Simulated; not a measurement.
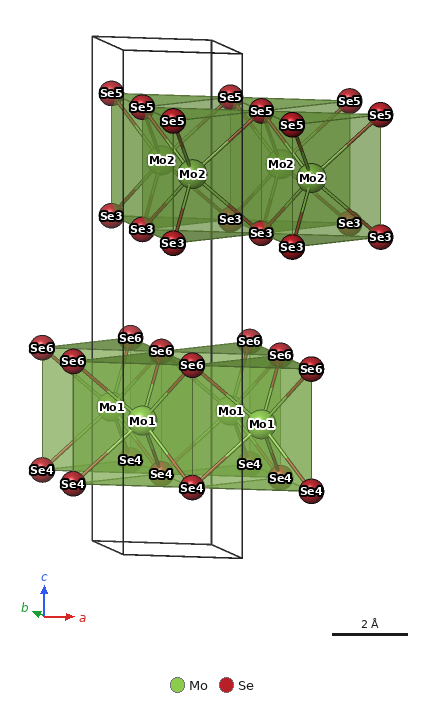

**Figure 1.** The input geometry of the first run (polyhedral view of the cell of the calculation, repeated 2 × 2 × 1, seen slightly off an axis; polyhedra are completed across the faces of the cell; atoms are numbered from 1 in the order of the input).

## MoSe2: a changed input and its effect

System: MoSe2 (6 atoms in the cell).
Method of the first run: DFT, r2SCAN, PAW with the program's default frozen-core files, scalar-relativistic; levels at fixed fractional wave vectors of a strained or displaced cell, no spin polarisation.

The structure derives from an entry of the Crystallography Open Database. Text and figures count atoms from 1; the logs count them from 0 in places.

## Input file, the first run
```yaml
crystal:
  lattice:
    - [3.32067202717, 0.0, 0.0]
    - [-1.66033601359, 2.87578633317, 0.0]
    - [0.0, 0.0, 13.64446576646]
  atoms:
    - { symbol: Mo, position: [0.333333333333, 0.666666666667, 0.25] }
    - { symbol: Mo, position: [0.666666666667, 0.333333333333, 0.75] }
    - { symbol: Se, position: [0.333333333333, 0.666666666667, 0.628799893444] }
    - { symbol: Se, position: [0.666666666667, 0.333333333333, 0.128799893444] }
    - { symbol: Se, position: [0.333333333333, 0.666666666667, 0.871200106556] }
    - { symbol: Se, position: [0.666666666667, 0.333333333333, 0.371200106556] }
kpoints:
  mp_grid: { grid: [8, 8, 2] }
scf:
  occupations: { method: fixed }
  convergence: { dr2_threshold: 1.0e-10 }
hamiltonian:
  xc: r2scan
  pseudopotentials: { kind: paw }
output:
  forces: true
  stress: true
  eigenstates:
    kpoints:
      - [0.0, 0.0, 0.0]
      - [-0.363888145, 0.181944073, -2.0e-09]
      - [-0.181944072, -0.181944073, -2.0e-09]
      - [-0.181944072, 0.363888145, -2.0e-09]
      - [-0.666666667, 0.333333333, 0.0]
      - [0.0, 0.0, -0.5]
      - [-0.5, 0.0, 0.0]
      - [-0.5, 0.5, 0.0]
      - [0.0, -0.5, 0.0]
      - [-0.5, 0.0, -0.5]
      - [-0.5, 0.5, -0.5]
      - [0.0, -0.5, -0.5]
  eigenvalues: true
```

Launched with:
```bash
dft run input.yaml --threads 1 --pin off --max-ram 3072MiB --backend cpu --events-out ev --progress --plain --runs-dir out
```

Hardware: 1 thread of Intel Xeon (Sapphire Rapids), 64 GiB of memory available, shared host.

## Output, shortened to warnings, some set-up lines, iterations and results (the first run)
```
Basis set: ecut = 500 eV, 3277 PW (Γ), exchange–correlation on 100×100×400 points (64 copies of the dense FFT grid, shifted against one another)
Symmetry: 24 space group operations
k-points: 20 of 128
Initial density: superposition of atomic densities (neutral atoms: chi_scale 0, normalization atom), corrected by the library's trained network
[...]
SCF iter   1: F=—  HF=-31852.162461 eV  |F-HF|=—  |Δ(HF+E_count)|=         —  Δρ=1.20e-2  dr2=4.00e-1  dr2_τ=6.69e-2  ethr=1.77e-3  ⟨swp⟩=4.9  Hψ=3440  notcnv=0  defer=139
SCF iter   2: F=—  HF=-31852.195853 eV  |F-HF|=—  |Δ(HF+E_count)|=   3.34e-2  Δρ=5.47e-3  dr2=5.38e-2  dr2_τ=2.22e-2  ethr=4.34e-4  ⟨swp⟩=2.2  Hψ=1650  notcnv=0  defer=144
SCF iter   3: F=—  HF=-31852.194515 eV  |F-HF|=—  |Δ(HF+E_count)|=   1.34e-3  Δρ=2.87e-3  dr2=3.78e-3  dr2_τ=2.81e-4  ethr=5.85e-5  ⟨swp⟩=2.1  Hψ=1354  notcnv=0  defer=158
SCF iter   4: F=—  HF=-31852.199396 eV  |F-HF|=—  |Δ(HF+E_count)|=   4.88e-3  Δρ=3.05e-4  dr2=1.93e-4  dr2_τ=2.05e-5  ethr=4.11e-6  ⟨swp⟩=2.6  Hψ=1628  notcnv=0  defer=158
SCF iter   5: F=—  HF=-31852.199369 eV  |F-HF|=—  |Δ(HF+E_count)|=   2.76e-5  Δρ=7.36e-5  dr2=7.09e-6  dr2_τ=4.57e-7  ethr=2.10e-7  ⟨swp⟩=2.0  Hψ=1960  notcnv=0  defer=158
SCF iter   6: F=—  HF=-31852.199357 eV  |F-HF|=—  |Δ(HF+E_count)|=   1.11e-5  Δρ=3.40e-5  dr2=2.18e-6  dr2_τ=1.16e-7  ethr=7.70e-9  ⟨swp⟩=2.0  Hψ=1980  notcnv=0  defer=46
SCF iter   7: F=—  HF=-31852.199358 eV  |F-HF|=—  |Δ(HF+E_count)|=   1.02e-6  Δρ=7.80e-6  dr2=1.12e-7  dr2_τ=3.92e-9  ethr=2.36e-9  ⟨swp⟩=2.0  Hψ=1440  notcnv=0  defer=46
SCF iter   8: F=—  HF=-31852.199359 eV  |F-HF|=—  |Δ(HF+E_count)|=   8.48e-8  Δρ=1.65e-6  dr2=4.00e-9  dr2_τ=1.15e-10  ethr=1.22e-10  ⟨swp⟩=2.0  Hψ=1440  notcnv=0  defer=46
SCF iter   9: F=—  HF=-31852.199359 eV  |F-HF|=—  |Δ(HF+E_count)|=   4.46e-9  Δρ=3.59e-7  dr2=2.12e-10  dr2_τ=1.01e-11  ethr=4.35e-12  ⟨swp⟩=2.0  Hψ=1440  notcnv=0  defer=46
SCF iter  10: F=-31852.199359 eV  HF=-31852.199359 eV  |F-HF|=1.09e-11  |Δ(HF+E_count)|=  1.89e-10  Δρ=7.97e-8  dr2=1.12e-11  dr2_τ=4.11e-13  ethr=1.00e-12  ⟨swp⟩=11.8  …
SCF 1 converged in 10 iterations: F = -31852.199359 eV  dr2 = 1.12e-11
NSCF: frozen V_eff on 12 k-points
SCF converged after 10 iterations
Free energy (F): -31852.199359 eV
Harris-Foulkes:  -31852.199359 eV  (|F-HF|=1.09e-11)
Internal energy: -31852.199359 eV  (E = F + TS)
E sigma→0 (E₀):  -31852.199359 eV
Fermi energy:    10.912375 eV
--- Per-component energies (eV) ---
  E_band       = -1821.388137
  E_kinetic    = 1356.427275
  E_local      = -13044.604384  (includes V_loc(G=0)·N_el)
  E_nonlocal   = -2094.987814
  E_hartree    = 6153.149871
  E_xc         = -751.222852
  E_vxc        = -936.577652  (∫ρ·V_xc dr)
  E_paw        = -14135.083329  (= ΣΔE_a)
  E_vpaw       = 537.499335  (= ΣTr[D̂ρ^β])
  E_aug_tail   = -0.000822  (compensation charges beyond the density's cutoff)
  E_vtau       = 54.555951  (kinetic-family band-sum trace: ∫τ·v_τ [+ j·A + Jᵃ·Aᵃ] dr)
  E_ewald      = -9328.375813
  E_core_change = -7.501488  (= ΣΔE_core)
  E_smearing   = -0.000000  (= −TS)
  E_closure    = 0.000000  (closes the sum)
  Σ components = -31852.199359   (vs F -31852.199359, Δ=0.00e0)
--- Forces (eV/Å), atoms counted from 1 ---
  atom   1  Mo    -0.00000000     0.00000000     0.00000000
  atom   2  Mo     0.00000000    -0.00000000     0.00000000
  atom   3  Se     0.00000000     0.00000000    -0.00063263
  atom   4  Se    -0.00000000    -0.00000000    -0.00063263
  atom   5  Se     0.00000000     0.00000000     0.00063263
  atom   6  Se    -0.00000000    -0.00000000     0.00063263
  max |Σ_I F_I| component: 3.47e-18 eV/Å
--- Stress (GPa, compression-positive) ---
       -0.017990      -0.000000       0.000000
       -0.000000      -0.017990       0.000000
        0.000000       0.000000       0.003212
  P = ⅓ Tr σ = -0.0109 GPa (-0.109 kbar)
```

For the second run the input was changed thus:
```diff
-    - [3.32067202717, 0.0, 0.0]
-    - [-1.66033601359, 2.87578633317, 0.0]
-    - [0.0, 0.0, 13.64446576646]
+    - [3.2874653069, 0.0, 0.0]
+    - [-1.64373265345, 2.84702846984, 0.0]
+    - [0.0, 0.0, 13.72040834345]
-    - { symbol: Se, position: [0.333333333333, 0.666666666667, 0.628799893444] }
-    - { symbol: Se, position: [0.666666666667, 0.333333333333, 0.128799893444] }
-    - { symbol: Se, position: [0.333333333333, 0.666666666667, 0.871200106556] }
-    - { symbol: Se, position: [0.666666666667, 0.333333333333, 0.371200106556] }
+    - { symbol: Se, position: [0.333333333333, 0.666666666667, 0.628645361213] }
+    - { symbol: Se, position: [0.666666666667, 0.333333333333, 0.128645361213] }
+    - { symbol: Se, position: [0.333333333333, 0.666666666667, 0.871354638787] }
+    - { symbol: Se, position: [0.666666666667, 0.333333333333, 0.371354638787] }
```

Predict how the results change.

With the same functional and potentials, the second run lies 2.9 meV per atom higher. The gap on the mesh goes from 1.27 to 1.34 eV. The pressure goes from −0.01 to 1.45 GPa. The volume per atom goes from 21.72 to 21.40 Å³. The number of SCF iterations is the same. The plane waves at Γ go from 3277 to 3177.

## Output, shortened to warnings, some set-up lines, iterations and results (the second run)
```
Basis set: ecut = 500 eV, 3177 PW (Γ), exchange–correlation on 96×96×432 points (64 copies of the dense FFT grid, shifted against one another)
Symmetry: 24 space group operations
k-points: 20 of 128
Initial density: superposition of atomic densities (neutral atoms: chi_scale 0, normalization atom), corrected by the library's trained network
[...]
SCF iter   1: F=—  HF=-31852.139794 eV  |F-HF|=—  |Δ(HF+E_count)|=         —  Δρ=1.21e-2  dr2=3.89e-1  dr2_τ=6.63e-2  ethr=1.77e-3  ⟨swp⟩=5.0  Hψ=3452  notcnv=0  defer=135
SCF iter   2: F=—  HF=-31852.178123 eV  |F-HF|=—  |Δ(HF+E_count)|=   3.83e-2  Δρ=5.44e-3  dr2=5.34e-2  dr2_τ=2.15e-2  ethr=4.22e-4  ⟨swp⟩=2.0  Hψ=1611  notcnv=0  defer=139
SCF iter   3: F=—  HF=-31852.177073 eV  |F-HF|=—  |Δ(HF+E_count)|=   1.05e-3  Δρ=2.92e-3  dr2=3.75e-3  dr2_τ=2.80e-4  ethr=5.81e-5  ⟨swp⟩=2.1  Hψ=1363  notcnv=0  defer=158
SCF iter   4: F=—  HF=-31852.182119 eV  |F-HF|=—  |Δ(HF+E_count)|=   5.05e-3  Δρ=3.21e-4  dr2=2.16e-4  dr2_τ=2.24e-5  ethr=4.08e-6  ⟨swp⟩=2.8  Hψ=1631  notcnv=0  defer=158
SCF iter   5: F=—  HF=-31852.182073 eV  |F-HF|=—  |Δ(HF+E_count)|=   4.56e-5  Δρ=7.91e-5  dr2=7.64e-6  dr2_τ=4.91e-7  ethr=2.35e-7  ⟨swp⟩=2.0  Hψ=1960  notcnv=0  defer=155
SCF iter   6: F=—  HF=-31852.182065 eV  |F-HF|=—  |Δ(HF+E_count)|=   8.81e-6  Δρ=3.60e-5  dr2=2.02e-6  dr2_τ=1.34e-7  ethr=8.31e-9  ⟨swp⟩=2.0  Hψ=1982  notcnv=0  defer=57
SCF iter   7: F=—  HF=-31852.182066 eV  |F-HF|=—  |Δ(HF+E_count)|=   1.03e-6  Δρ=7.40e-6  dr2=8.04e-8  dr2_τ=3.59e-9  ethr=2.20e-9  ⟨swp⟩=2.7  Hψ=1956  notcnv=0  defer=57
SCF iter   8: F=—  HF=-31852.182066 eV  |F-HF|=—  |Δ(HF+E_count)|=   7.67e-8  Δρ=1.53e-6  dr2=3.08e-9  dr2_τ=9.05e-11  ethr=8.74e-11  ⟨swp⟩=2.0  Hψ=1442  notcnv=0  defer=57
SCF iter   9: F=—  HF=-31852.182066 eV  |F-HF|=—  |Δ(HF+E_count)|=   3.92e-9  Δρ=3.94e-7  dr2=2.55e-10  dr2_τ=1.40e-11  ethr=3.35e-12  ⟨swp⟩=2.0  Hψ=1440  notcnv=0  defer=57
SCF iter  10: F=-31852.182066 eV  HF=-31852.182066 eV  |F-HF|=3.64e-12  |Δ(HF+E_count)|=  1.82e-10  Δρ=7.02e-8  dr2=6.50e-12  dr2_τ=2.21e-13  ethr=1.00e-12  ⟨swp⟩=12.3  …
SCF 1 converged in 10 iterations: F = -31852.182066 eV  dr2 = 6.50e-12
NSCF: frozen V_eff on 12 k-points
SCF converged after 10 iterations
Free energy (F): -31852.182066 eV
Harris-Foulkes:  -31852.182066 eV  (|F-HF|=3.64e-12)
Internal energy: -31852.182066 eV  (E = F + TS)
E sigma→0 (E₀):  -31852.182066 eV
Fermi energy:    11.053516 eV
--- Per-component energies (eV) ---
  E_band       = -1800.599563
  E_kinetic    = 1358.369637
  E_local      = -13013.785194  (includes V_loc(G=0)·N_el)
  E_nonlocal   = -2095.061496
  E_hartree    = 6147.697709
  E_xc         = -752.043855
  E_vxc        = -937.779099  (∫ρ·V_xc dr)
  E_paw        = -14135.023612  (= ΣΔE_a)
  E_vpaw       = 537.657033  (= ΣTr[D̂ρ^β])
  E_aug_tail   = -0.000818  (compensation charges beyond the density's cutoff)
  E_vtau       = 54.604811  (kinetic-family band-sum trace: ∫τ·v_τ [+ j·A + Jᵃ·Aᵃ] dr)
  E_ewald      = -9354.832948
  E_core_change = -7.501488  (= ΣΔE_core)
  E_smearing   = -0.000000  (= −TS)
  E_closure    = -0.000000  (closes the sum)
  Σ components = -31852.182066   (vs F -31852.182066, Δ=0.00e0)
--- Forces (eV/Å), atoms counted from 1 ---
  atom   1  Mo     0.00000000    -0.00000000     0.00000000
  atom   2  Mo     0.00000000     0.00000000     0.00000000
  atom   3  Se     0.00000000    -0.00000000    -0.00059915
  atom   4  Se     0.00000000     0.00000000    -0.00059915
  atom   5  Se    -0.00000000    -0.00000000     0.00059915
  atom   6  Se     0.00000000     0.00000000     0.00059915
  max |Σ_I F_I| component: 1.04e-17 eV/Å
--- Stress (GPa, compression-positive) ---
        2.172696       0.000000       0.000000
        0.000000       2.172696       0.000000
        0.000000       0.000000      -0.006741
  P = ⅓ Tr σ = 1.4462 GPa (14.462 kbar)
```

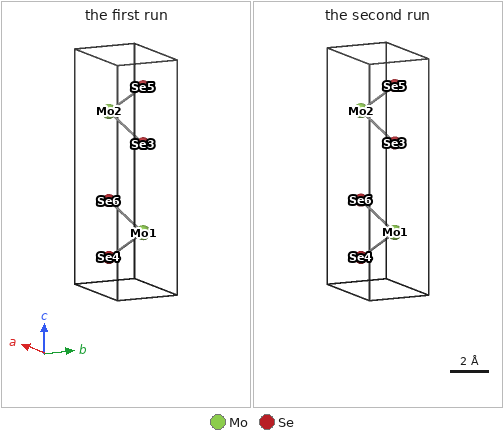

**Figure 2.** The two input geometries at one scale (ball-and-stick view of the cell of the calculation, seen at an oblique angle). The atoms keep their places relative to the cell (all moves are under 0.005 Å). The volume changes by −1.4 %, with a = b 3.321 → 3.287 Å (−1.0 %), c 13.644 → 13.720 Å (+0.6 %). Among the contacts that change: Mo1–Se4 2.532 → 2.525 Å.

## The two runs side by side

| quantity | the first run | the second run |
| --- | --- | --- |
| outcome | converged | converged |
| free energy per atom (eV) | −5308.6999 | −5308.6970 |
| gap on the mesh (eV) | 1.27 | 1.34 |
| pressure (GPa) | −0.01 | 1.45 |
| volume per atom (Å³) | 21.72 | 21.40 |
| largest force (eV/Å) | 0.001 | 0.001 |
| SCF iterations | 10 | 10 |
| irreducible k-points | 20 | 20 |
| plane waves at Γ | 3277 | 3177 |
| wall time (shared host) | 18 s | 20 s |
